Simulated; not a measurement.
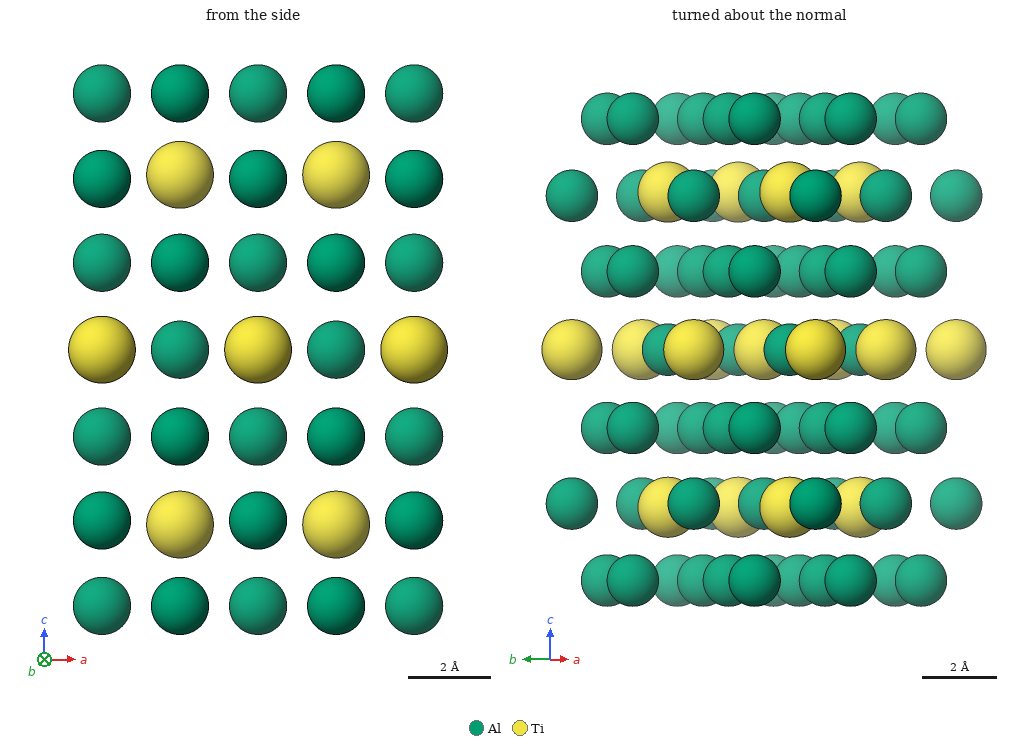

A spheres-only picture of a periodic slab, seen from the side and turned about the normal. The surface normal points up in side views; the vacuum is left out. 2×2 cells are drawn in the plane, with atoms at the edges repeated.

The cell holds 3 Ti, 11 Al. The slab was cut from bulk TiAl3 (I4/mmm).

**Which atoms form the outer planes?**

The top face ends in Al, the bottom face in Al. The two faces are alike.

**What is its extent along the surface normal?**

About 13 Å from the lowest to the highest atom.

**What is the stacking of atomic planes, top to bottom?**

Seven planes: Al / TiAl / Al / TiAl / Al / TiAl / Al.

**Name the surface by its Miller indices.**

(0 0 1).

The initial geometry was a structure based on an entry of the Materials Project, from which, or from its relaxed cell, a slab was cut. The atoms were relaxed in a fixed cell with DFT r2SCAN, scalar-relativistic, plane waves, PAW.

Cost: the r2SCAN relaxation behind this (14 atoms in its input) took 6.3 min of wall time on one thread of Intel Xeon Platinum 8259CL (Skylake/Cascade Lake), with a peak memory of 1.5 GiB. The host was shared, and the program was a development build.
